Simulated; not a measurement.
```
Ga Co S
1.0
     0.00000   -5.29199    0.00000
     5.29199    0.00000    0.00000
     0.00000    0.00000   10.51371
Ga Co S
4 2 8
Direct
  0.50000 0.50000 0.00000
  0.00000 0.00000 0.50000
  0.00000 0.50000 0.25000
  0.50000 0.00000 0.75000
  0.00000 0.00000 0.00000
  0.50000 0.50000 0.50000
  0.25957 0.24810 0.37323
  0.75957 0.74810 0.87323
  0.25190 0.75957 0.12677
  0.75190 0.25957 0.62677
  0.74810 0.24043 0.12677
  0.24810 0.74043 0.62677
  0.74043 0.75190 0.37323
  0.24043 0.25190 0.87323
```

Space group I-4; spin-polarised. The cell comes from a database of computed structures, not from a measurement.

Theory: DFT PBE, scalar-relativistic, plane waves, PAW.

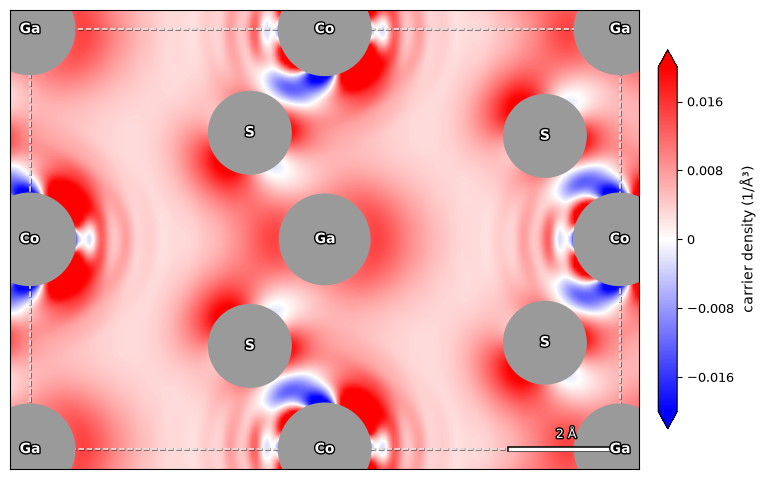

Ga2CoS4. Where the extra electron sits when 0.1 electron is added to the 7-atom cell of the calculation (uniform compensating background, atoms fixed); the change of density for each carrier, counted positive where the carrier is: a map on the (11̄0) plane of the conventional cell, with grey discs over the atomic cores. Cores are masked to 0.8 Å (Ga), 0.8 Å (Co) and 0.7 Å (S).

Core electrons are frozen (PAW), so the fields are smoothed inside the atomic spheres.

Q: Where does the doped charge go?

A: Summed over atomic cells sized by the Bader volumes, the added electron divides as S about 65 %, Co about 20 % and Ga about 15 %; the most favoured element is Co, which fills 10 % of the volume.
- Over the whole cell, outside the cores, it is densest at the edge of the masked core of Co.
- The counter-flow of charge adds up to under 0.1 e for each carrier.
- These are shares of the net change, screening included; the states that take the carrier can be more concentrated.
- The cell's moment goes from 3.00 to 2.90 μB.

Timing: of two timed runs behind this (inputs of 7 atoms), the shorter took 2.1 min of wall time and the longer 2.2 min, on 2 threads of Arm Neoverse N1. Launch command: `dft run input.yaml --threads 2 --pin off --max-ram 4096MiB --backend cpu --events-out ev --progress --plain --runs-dir out`. The hosts were shared, so the times are rough. The program was a development build.
